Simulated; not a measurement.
# Run report: Sn$_{8}$SiO$_{16}$F$_{4}$, single-point calculation (part 1 of 2)

Sn$_{8}$SiO$_{16}$F$_{4}$ (slab, 29 atoms in the cell), computed with DFT PBE+D3(BJ), scalar-relativistic, plane waves, PAW, no spin polarisation.

The structure derives from an entry of the Crystallography Open Database. It belongs to a series of runs on one base structure; here: the whole at its places in the relaxed adsorbed structure. Figures and captions count atoms from 1; the log counts them from 0 in places.

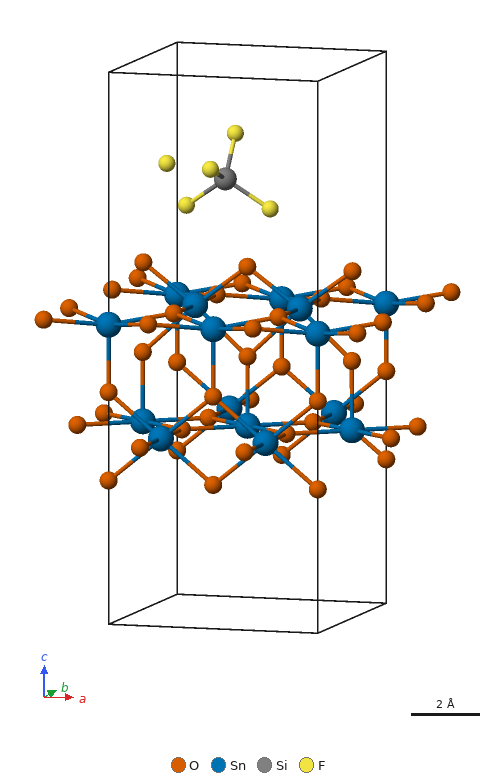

*The structure (ball-and-stick view of the cell of the calculation, with the vacuum cut short, seen slightly off an axis; bonded neighbours outside the cell are drawn too). An atom can appear more than once, as a periodic image.*

Key numbers

| quantity | value |
| --- | --- |
| outcome | converged |
| electrons treated | 240 |
| free energy | −61143.3930 eV |
| work function, top face | 6.04 eV |
| work function, bottom face | 6.60 eV |
| Fermi energy | −1.514 eV |
| gap on the k-point mesh | 0.49 eV |
| work function (upper face) | 6.04 eV |
| largest force (length of the vector) | 3.163 eV/Å |
| hardware | 4 threads of Intel Xeon (Granite Rapids), 32 GiB of memory available, shared host |
| wall time | 14 s (CPU time 46 s) |
| peak memory | 2.7 GiB |

Input file
```yaml
crystal:
  lattice:
    - [6.4600897544, 0.0, 0.0]
    - [0.0, 6.7788694381, 0.0]
    - [0.0, 0.0, 25.8296812915]
  atoms:
    - { symbol: O, position: [0.0, 0.0, 0.3097212044] }
    - { symbol: O, position: [0.5, 0.0, 0.3097212044] }
    - { symbol: Sn, position: [0.0, 0.5, 0.3605802635] }
    - { symbol: Sn, position: [0.5, 0.5, 0.3605802635] }
    - { symbol: Sn, position: [0.25, 0.0, 0.3605802635] }
    - { symbol: Sn, position: [0.75, 0.0, 0.3605802635] }
    - { symbol: O, position: [0.25, 0.3062105638, 0.3605802635] }
    - { symbol: O, position: [0.75, 0.3062105638, 0.3605802635] }
    - { symbol: O, position: [0.25, 0.6937894362, 0.3605802635] }
    - { symbol: O, position: [0.75, 0.6937894362, 0.3605802635] }
    - { symbol: O, position: [0.0, 0.0, 0.4114393226] }
    - { symbol: O, position: [0.5, 0.0, 0.4114393226] }
    - { symbol: O, position: [-0.0005005791, 0.4997512508, 0.4404675239] }
    - { symbol: O, position: [0.5005168812, 0.4997780205, 0.4404589623] }
    - { symbol: Sn, position: [-0.0003319874, 0.0003978384, 0.4891815257] }
    - { symbol: Sn, position: [0.5004523488, 0.0003992315, 0.4892032947] }
    - { symbol: Sn, position: [0.2500559641, 0.49981645, 0.4970119435] }
    - { symbol: Sn, position: [0.7500385381, 0.5004924009, 0.4981743283] }
    - { symbol: O, position: [0.2500141769, 0.8138910539, 0.4986107154] }
    - { symbol: O, position: [0.7500526326, 0.8141880331, 0.4988713182] }
    - { symbol: O, position: [0.2500191768, 0.1865149369, 0.4984757987] }
    - { symbol: O, position: [0.7500917045, 0.1866371929, 0.4993439407] }
    - { symbol: O, position: [0.0015179134, 0.5017510454, 0.5438019985] }
    - { symbol: O, position: [0.4986065939, 0.5016500566, 0.5438013579] }
    - { symbol: Si, position: [0.2499499761, 0.9404941993, 0.627230893] }
    - { symbol: F, position: [0.4503011892, 0.9836585305, 0.5932376098] }
    - { symbol: F, position: [0.2505629226, 1.0846078966, 0.6748472735] }
    - { symbol: F, position: [0.2506606669, 0.7210287123, 0.6459910707] }
    - { symbol: F, position: [0.049451287, 0.9840083441, 0.5933511776] }
basis:
  ecutwfc: 420
kpoints:
  mp_grid: { grid: [3, 2, 1] }
hamiltonian:
  xc: pbe
  dispersion: d3bj
scf:
  occupations: { method: gaussian, width: 0.05 }
output:
  forces: true
  eigenvalues: true
  write_density: true
  volumetric_format: npy
efield:
  axis: 3
  dipole_correction: true
  ramp_width: 0.04
```

Run as:
```bash
dft run input.yaml --threads 4 --pin off --max-ram 10240MiB --backend cpu --events-out ev --progress --plain --runs-dir out
```

The program's output
```
Engine: dft, x86_64-unknown-linux-gnu
Pseudopotentials: kind: paw
Pseudopotential: O, paw, valence charge 6, recommended cutoff 420 eV (normal), O.paw
Pseudopotential: Sn, paw, valence charge 14, recommended cutoff 420 eV (normal), Sn.paw
Pseudopotential: Si, paw, valence charge 4, recommended cutoff 420 eV (normal), Si.paw
Pseudopotential: F, paw, valence charge 7, recommended cutoff 420 eV (normal), F.paw
Functional definition: PBE
  parameter kappa = 0.804
  parameter beta = 0.06672455060314922
  exchange = pbe_x(kappa = kappa, mu = beta*pi^2/3)
  correlation = pbe_c(beta = beta)
Crystal: 29 atoms, lattice volume = 1131.136 Å³
Basis set: ecut = 420 eV, 22117 PW (Γ), exchange–correlation on 90×96×360 points (8 copies of the dense FFT grid, shifted against one another)
Bands: 149, of which v1, the nominal top of the filled ones, is band 120 counted from 1 (119 counted from 0)
Symmetry: 1 space group operations
Space group: P1 (ITA 1), of the structure as read, at distance tolerance 1.0e-4 Å
k-points: 4 of 6 (time reversal used)
Non-local potential: O, projectors of the file, l = 0: 2, l = 1: 2, l = 2: 1
Non-local potential: Sn, projectors of the file, l = 0: 2, l = 1: 2, l = 2: 2, l = 3: 2
Non-local potential: Si, projectors of the file, l = 0: 2, l = 1: 2, l = 2: 2
Non-local potential: F, projectors of the file, l = 0: 2, l = 1: 2, l = 2: 1
PAW form: soft (Blöchl's): semilocal exchange-correlation on the pseudo side does not see the compensation charge
PAW one-centre angular grid: O, 110 points (default); XC on 64 Gauss nodes
PAW one-centre angular grid: Sn, 590 points (default); XC on 64 Gauss nodes
PAW one-centre angular grid: Si, 110 points (default); XC on 64 Gauss nodes
PAW one-centre angular grid: F, 110 points (default); XC on 64 Gauss nodes
Initial density: superposition of atomic densities (neutral atoms: chi_scale 0, normalization atom), corrected by the library's trained network
Initial wavefunctions: pseudopotential atomic-orbital guess
Functional: x = pbe(κ = 0.804, μ = 0.2195149727645171), c = pbe(β = 0.06672455060314922)
SCF iter   1: F=—  HF=-61143.427894 eV  |F-HF|=—  |Δ(HF+E_count)|=         —  Δρ=3.38e-3  dr2=2.26e-1  ethr=1.77e-3  p=0.159 e·Å  D=2.55e-2 V/Å  ΔV_dip=-0.66 eV  dr2_dipole=1.14e-3  V_vac-E_F(+/−)=5.89/6.55 eV  ⟨swp⟩=6.8  Hψ=2654  notcnv=0  defer=76
efield: sawtooth ramp at fractional position 0.9723 (placed from the atoms, in the widest stretch of the axis that holds none; the zero of the levels goes with the place), width 0.0400; the density the first Hamiltonian is built on has a dipole p = 0.159 e·Å; the dipole correction subtracts the counter field D = 2.55e-2 V/Å, which shifts the + side's vacuum level by -0.66 eV against the − side's; the planar-averaged density in the ramp window peaks in size at 3.4e-6 e/Å³
preconditioner: auto → Resta (q_TF=auto, 2.107 Å⁻¹)  ε∞=1.9  [insulator: Δε(μ)=0.645 eV  Ē_g=18.062 eV  σ=0.050 eV  W_gap=1.00  n_scr=164 (ndim 8)  ℏωp=17.1 eV  f_vac=0.645  D(μ)=0.00/eV (n_scr^D=0)  ε∞_Penn≈1.9  vacuum switching on, ρ_ref=2.4e-2 e/Å³]
SCF iter   2: F=—  HF=-61143.425363 eV  |F-HF|=—  |Δ(HF+E_count)|=   2.53e-3  Δρ=4.19e-3  dr2=2.12e-1  ethr=9.40e-5  p=0.136 e·Å  D=2.17e-2 V/Å  ΔV_dip=-0.56 eV  dr2_dipole=8.71e-4  V_vac-E_F(+/−)=5.96/6.52 eV  ⟨swp⟩=3.0  Hψ=987  notcnv=0  defer=89
SCF iter   3: F=—  HF=-61143.394153 eV  |F-HF|=—  |Δ(HF+E_count)|=   3.12e-2  Δρ=1.07e-3  dr2=1.26e-2  ethr=8.85e-5  p=0.125 e·Å  D=2.00e-2 V/Å  ΔV_dip=-0.52 eV  dr2_dipole=2.96e-4  V_vac-E_F(+/−)=6.06/6.58 eV  ⟨swp⟩=2.0  Hψ=785  notcnv=0  defer=89
SCF iter   4: F=—  HF=-61143.393986 eV  |F-HF|=—  |Δ(HF+E_count)|=   1.68e-4  Δρ=6.27e-4  dr2=5.35e-3  ethr=5.25e-6  p=0.145 e·Å  D=2.32e-2 V/Å  ΔV_dip=-0.60 eV  dr2_dipole=5.78e-4  V_vac-E_F(+/−)=5.99/6.59 eV  ⟨swp⟩=2.2  Hψ=950  notcnv=0  defer=87
SCF iter   5: F=—  HF=-61143.393537 eV  |F-HF|=—  |Δ(HF+E_count)|=   4.48e-4  Δρ=1.63e-4  dr2=2.65e-4  ethr=2.23e-6  p=0.134 e·Å  D=2.14e-2 V/Å  ΔV_dip=-0.55 eV  dr2_dipole=5.75e-6  V_vac-E_F(+/−)=6.05/6.60 eV  ⟨swp⟩=2.0  Hψ=761  notcnv=0  defer=87
SCF iter   6: F=—  HF=-61143.393650 eV  |F-HF|=—  |Δ(HF+E_count)|=   1.13e-4  Δρ=7.40e-5  dr2=4.73e-5  ethr=1.11e-7  p=0.136 e·Å  D=2.17e-2 V/Å  ΔV_dip=-0.56 eV  dr2_dipole=2.05e-7  V_vac-E_F(+/−)=6.04/6.60 eV  ⟨swp⟩=2.0  Hψ=772  notcnv=0  defer=87
SCF iter   7: F=—  HF=-61143.393027 eV  |F-HF|=—  |Δ(HF+E_count)|=   6.23e-4  Δρ=3.01e-5  dr2=5.31e-6  ethr=1.97e-8  p=0.136 e·Å  D=2.17e-2 V/Å  ΔV_dip=-0.56 eV  dr2_dipole=1.16e-9  V_vac-E_F(+/−)=6.04/6.60 eV  ⟨swp⟩=2.0  Hψ=989  notcnv=0  defer=87
SCF iter   8: F=—  HF=-61143.393030 eV  |F-HF|=—  |Δ(HF+E_count)|=   2.91e-6  Δρ=1.37e-5  dr2=1.41e-6  ethr=2.21e-9  p=0.136 e·Å  D=2.17e-2 V/Å  ΔV_dip=-0.56 eV  dr2_dipole=6.41e-11  V_vac-E_F(+/−)=6.04/6.60 eV  ⟨swp⟩=2.0  Hψ=785  notcnv=0  defer=87
SCF iter   9: F=—  HF=-61143.393030 eV  |F-HF|=—  |Δ(HF+E_count)|=   3.21e-7  Δρ=3.97e-6  dr2=1.01e-7  ethr=5.88e-10  p=0.136 e·Å  D=2.17e-2 V/Å  ΔV_dip=-0.56 eV  dr2_dipole=1.07e-9  V_vac-E_F(+/−)=6.04/6.60 eV  ⟨swp⟩=2.0  Hψ=782  notcnv=0  defer=87
SCF iter  10: F=-61143.393030 eV  HF=-61143.393030 eV  |F-HF|=2.52e-8  |Δ(HF+E_count)|=   2.02e-7  Δρ=1.33e-6  dr2=1.53e-8  ethr=4.17e-11  p=0.136 e·Å  D=2.17e-2 V/Å  ΔV_dip=-0.56 eV  dr2_dipole=1.48e-12  V_vac-E_F(+/−)=6.04/6.60 eV  ⟨swp⟩=20.8  Hψ=3665  notcnv=0
SCF 1 converged in 10 iterations: F = -61143.393030 eV  dr2 = 1.53e-8
  greatest PAW one-centre occupation: 0.996 electrons in one spin orbital (limit 2), on the Sn atom at site 14 (counted from 0), in its partial waves of l = 2
```

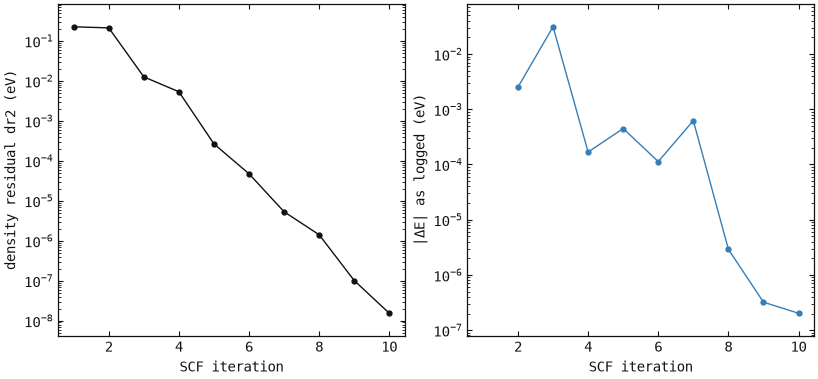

*Convergence of the self-consistent field: density residual dr2 and size of the energy change against the SCF iteration.*

The residual falls at every step.

```
SCF converged after 10 iterations
Free energy (F): -61143.393030 eV
Harris-Foulkes:  -61143.393030 eV  (|F-HF|=2.52e-8)
Internal energy: -61143.393030 eV  (E = F + TS)
E sigma→0 (E₀):  -61143.393030 eV
Fermi energy:    -1.513824 eV
Dipole field:    D = 0.021688 V/Å  (p = 0.135571 e·Å, saw-weighted, corrected)
Work function:   Φ+ = 6.0400 eV   Φ− = 6.6002 eV
Levels:          The Fermi level and band energies are counted from a zero that moves with the ramp; work functions are not
--- Per-component energies (eV) ---
  E_band       = -3303.153733
  E_kinetic    = 5173.944298
  E_local      = -248098.939768  (includes V_loc(G=0)·N_el)
  E_nonlocal   = 848.745139
  E_hartree    = 122636.941860
  E_xc         = -4587.306255
  E_vxc        = -2700.812403  (∫ρ·V_xc dr)
  E_paw        = -37015.506973  (= ΣΔE_a)
  E_vpaw       = -3805.169157  (= ΣTr[D̂ρ^β])
  E_aug_tail   = 0.047188  (compensation charges beyond the density's cutoff)
  E_efield     = 0.001470  (sawtooth field / dipole correction)
  E_vefield    = 5.142073  (∫n·V_field dr)
  E_ewald      = 99902.619985
  E_disp       = -3.939974  (pairwise vdW)
  E_smearing   = -0.000000  (= −TS)
  E_closure    = -0.000000  (closes the sum)
  Σ components = -61143.393030   (vs F -61143.393030, Δ=0.00e0)
--- Forces (eV/Å), atoms counted from 1 ---
  atom   1  O      0.00255131    -0.00093624     1.17862795
  atom   2  O     -0.00266573    -0.00096979     1.17827586
  atom   3  Sn    -0.01955735    -0.00277839     2.42694341
  atom   4  Sn     0.01949822    -0.00266663     2.42495716
  atom   5  Sn     0.00067921     0.00259846    -3.15746275
  atom   6  Sn    -0.00079606    -0.00094044    -3.16253598
  atom   7  O     -0.00009489     1.16433663    -0.73281148
  atom   8  O      0.00011206     1.15852750    -0.74247793
  atom   9  O     -0.00026384    -1.16297302    -0.72904535
  atom  10  O      0.00029889    -1.15944977    -0.74032588
  atom  11  O     -0.01664871     0.00398333     1.02565763
  atom  12  O      0.01803356     0.00425033     1.03271485
  atom  13  O     -0.00064058    -0.00052627    -0.00198775
  atom  14  O      0.00176084    -0.00090095     0.00209364
  atom  15  Sn    -0.00445176    -0.00139442     0.00244232
  atom  16  Sn    -0.00055901    -0.00002936    -0.00111706
  atom  17  Sn    -0.00183437    -0.00233936    -0.00097191
  atom  18  Sn     0.00332155     0.00283183    -0.00513423
  atom  19  O      0.00247450    -0.00022452    -0.00026681
  atom  20  O     -0.00065220    -0.00127429    -0.00285349
  atom  21  O      0.00260307     0.00196169    -0.00127637
  atom  22  O     -0.00291876    -0.00048962     0.00343572
  atom  23  O      0.00003343     0.00032355     0.00254516
  atom  24  O     -0.00250829     0.00090313     0.00175480
  atom  25  Si     0.02899787    -0.02963565     0.00965296
  atom  26  F      0.00502055     0.01370119     0.00113572
  atom  27  F     -0.00812222    -0.01277606    -0.01947061
  atom  28  F     -0.01523008     0.02476297    -0.00156344
  atom  29  F     -0.00844454     0.00210990     0.00909234
  max |Σ_I F_I| component: 2.85e-5 eV/Å
--- Band table (eV) ---
```
